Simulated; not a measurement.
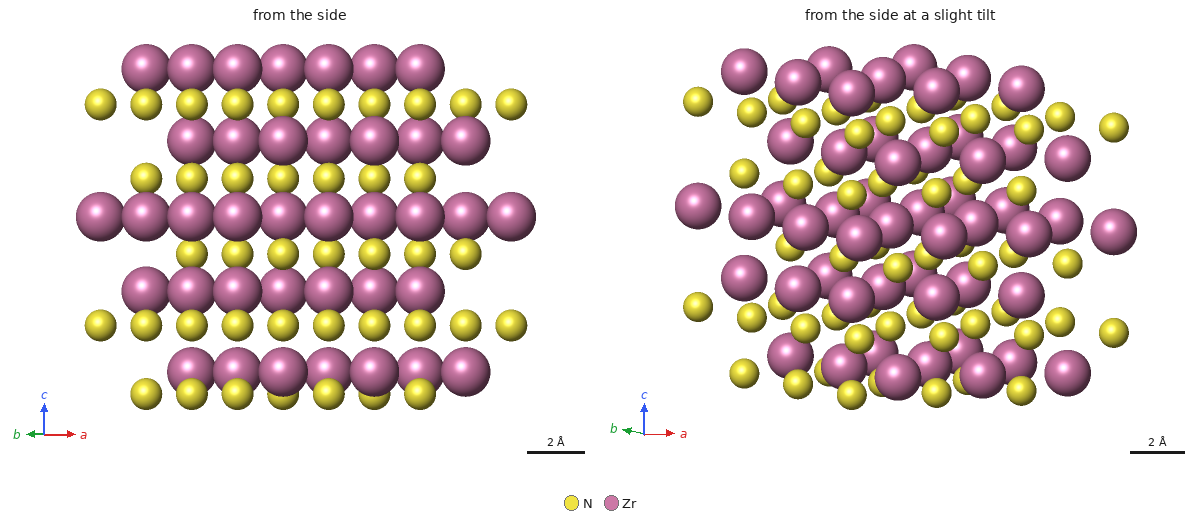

A spheres-only picture of a periodic slab, seen from the side and from the side at a slight tilt. The surface normal points up in side views; the vacuum is left out. 3×3 cells are drawn in the plane, with atoms at the edges repeated.

The cell holds 5 Zr, 5 N. The slab was cut from bulk ZrN (Fm-3m).

Question: What is exposed at the top and at the bottom?

Answer: The top face ends in Zr, the bottom face in N. The faces differ, so the slab can carry a dipole.

Question: What height do the atoms span?

Answer: About 11 Å from the lowest to the highest atom.

Question: What is the stacking of atomic planes, top to bottom?

Answer: Ten planes: Zr / N / Zr / N / Zr / N / Zr / N / Zr / N.

Question: On which plane does the slab lie?

Answer: (1 1 1).

Method used: unnamed code, DFT PBEsol, scalar-relativistic, plane waves, PAW. It ran with wavefunction cutoff 420 eV, k-points on a 12×12×1 grid, Gaussian smearing of 0.1 eV, no spin polarisation.

Question: Estimate the work function for the two faces.

Answer: 4.51 eV at the top and 6.45 eV at the bottom.

The structure was taken from a structure as deposited in the Crystallography Open Database, from which, or from its relaxed cell, a slab was cut. The atoms were relaxed in a fixed cell with DFT PBEsol, scalar-relativistic, plane waves, PAW.

Run time: the PBEsol relaxation behind this (10 atoms in its input) needed 71 s of wall time on one thread of AMD EPYC 9R45 (Zen 5), with a peak memory of 0.6 GiB. The command was `dft run input.yaml --threads 1 --pin off --max-ram 2560MiB --backend cpu --events-out ev --progress --plain --runs-dir out`. The host was shared with other jobs. The program was a development build.
